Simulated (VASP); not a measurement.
## LiF: 7 runs along one coordinate

System: LiF (2 atoms in the cell).
Method: Kohn-Sham DFT of a periodic cell, PBEsol, VASP PAW PBE potentials, recommended, no spin polarisation (VASP 6.6.1).

The 7 runs differ only in the geometry, by an even scaling of the cell at fixed fractional positions. The structure derives from an entry of the Crystallography Open Database.

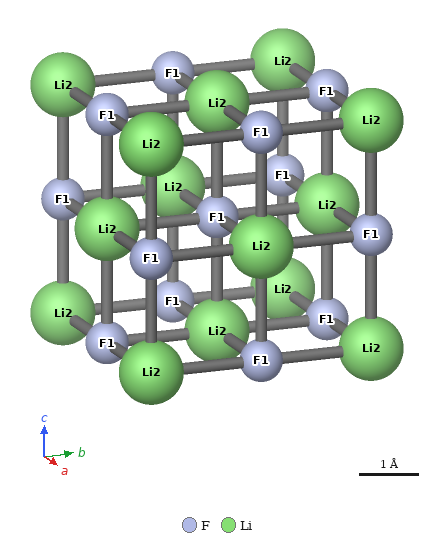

Figure 1. The structure of run 4 (ball-and-stick view of the cell 4 times as large as that of the calculation, set on its symmetry axes, seen slightly off an axis; atoms are numbered from 1 in the order of the input).

**INCAR of run 4**
```
  PREC = Accurate
  ENCUT = 520
  EDIFF = 1E-7
  ISMEAR = -1
  SIGMA = 0.05
  LREAL = F
  LASPH = T
  NELM = 80
  ALGO = Normal
  ISIF = 2
  LWAVE = F
  LCHARG = F
  GGA = PS
  NBANDS = 12
```

**KPOINTS of run 4**
```
Automatic mesh
0
Gamma
  11 11 11
```

**POSCAR of run 4**
```
LiF
1.0
    0.0000000000      2.0140000000      2.0140000000
    2.0140000000      0.0000000000      2.0140000000
    2.0140000000      2.0140000000      0.0000000000
F Li
1 1
Direct
    0.5000000000      0.5000000000      0.5000000000
    0.0000000000      0.0000000000      0.0000000000
```

Command:
```bash
cat potpaw_PBE.64/F/POTCAR potpaw_PBE.64/Li_sv/POTCAR > POTCAR
mpirun -np 1 vasp_std > vasp.out
```

Run 2 differs from it as follows:
```diff
-    0.0000000000      2.0140000000      2.0140000000
-    2.0140000000      0.0000000000      2.0140000000
-    2.0140000000      2.0140000000      0.0000000000
+    0.0000000000      1.9867804471      1.9867804471
+    1.9867804471      0.0000000000      1.9867804471
+    1.9867804471      1.9867804471      0.0000000000
```

**Results, with one run withheld**

| run | volume per atom (Å³) | free energy per atom, from the lowest run given (meV) | pressure (GPa) | gap on the mesh (eV) |
| --- | --- | --- | --- | --- |
| 1 | 7.679 | 4.82 | 3.52 | 9.48 |
| 2 | 7.842 | ? | ? | ? |
| 3 | 8.006 | 0.00 | 0.11 | 9.10 |
| 4 | 8.169 | 0.08 | −1.34 | 8.92 |
| 5 | 8.333 | 1.54 | −2.65 | 8.74 |
| 6 | 8.496 | 4.33 | −3.82 | 8.58 |
| 7 | 8.659 | 8.23 | −4.88 | 8.42 |

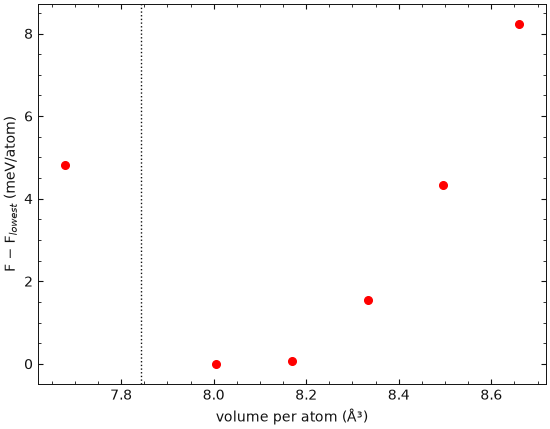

Figure 2. Free energy per atom of the runs given; the dotted line marks run 2.

What should run 2 give?

A cubic polynomial in V^(−2/3) (the Birch–Murnaghan form), fitted to the 6 runs given, misses them by at most 0.02 meV per atom. With x = V^(−2/3) − 0.24566 Å⁻², it reads F = 0.3304 − 360.28 x + 67037 x² + 33122 x³ (meV per atom). At run 2 it gives 1.54 meV per atom, and the run itself gives 1.51. The slope of the fit gives a pressure −dF/dV of 2.33 GPa there, and the run prints 1.73 GPa. The two needn't agree exactly: the fit is approximate, and the printed stress carries an error of its own. The fit has its minimum at 8.080 Å³ per atom, where V d²F/dV² gives 73.2 GPa: the bulk modulus at this level, since symmetry fixes the shape and the positions. The gap on the mesh goes, without turning, from 9.48 eV in run 1 to 8.42 eV in run 7; run 2 has 9.29 eV. These are gaps of this functional on this mesh, which can miss the band edges; they aren't the measured gap.

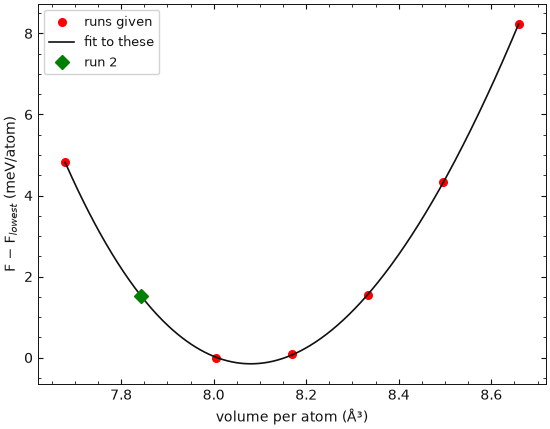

Figure 3. The fit and the withheld run.

**OSZICAR and lines of OUTCAR (run 2)**
```
N       E                     dE             d eps       ncg     rms          rms(c)
DAV:   1     0.316547072304E+02    0.31655E+02   -0.55752E+03  1376   0.860E+02
DAV:   2    -0.919832642831E+01   -0.40853E+02   -0.39915E+02  1608   0.186E+02
DAV:   3    -0.102635491695E+02   -0.10652E+01   -0.10626E+01  1764   0.268E+01
DAV:   4    -0.102747070230E+02   -0.11158E-01   -0.11157E-01  1532   0.286E+00
DAV:   5    -0.102748110891E+02   -0.10407E-03   -0.10407E-03  1736   0.218E-01    0.406E+00
DAV:   6    -0.984832681802E+01    0.42648E+00   -0.19545E+00  1512   0.872E+00    0.136E+00
DAV:   7    -0.984670536314E+01    0.16215E-02   -0.17754E-02  1744   0.114E+00    0.831E-01
DAV:   8    -0.984896226899E+01   -0.22569E-02   -0.11359E-02  1676   0.118E+00    0.105E-01
DAV:   9    -0.984897414340E+01   -0.11874E-04   -0.10659E-03  1572   0.288E-01    0.425E-02
DAV:  10    -0.984901832891E+01   -0.44186E-04   -0.96728E-05  1560   0.743E-02    0.966E-03
DAV:  11    -0.984901855079E+01   -0.22188E-06   -0.43147E-06  1700   0.209E-02    0.167E-03
DAV:  12    -0.984901878376E+01   -0.23297E-06   -0.56089E-07  1528   0.676E-03    0.124E-03
DAV:  13    -0.984901876299E+01    0.20776E-07   -0.89507E-08   912   0.243E-03
   1 F= -.98490188E+01 E0= -.98490188E+01  d E =-.683138E-10
[... from OUTCAR:]
  free energy    TOTEN  =        -9.84901876 eV
  energy without entropy =       -9.84901876  energy(sigma->0) =       -9.84901876
 E-fermi :   0.1971     XC(G=0): -10.4086     alpha+bet :-13.6509
  free  energy   TOTEN  =        -9.8490187630 eV
  energy  without entropy=       -9.8490187629  energy(sigma->0) =       -9.84901876
```

Wall times with 2 atoms in the input: PBEsol equation of state (4 runs), 6.8 to 7.3 s each; PBEsol single point, 7.1 s. They ran on one MPI rank of Intel Xeon Platinum 8375C (Ice Lake). This isn't a like-for-like benchmark. The hosts were shared with other jobs, which can slow a run.
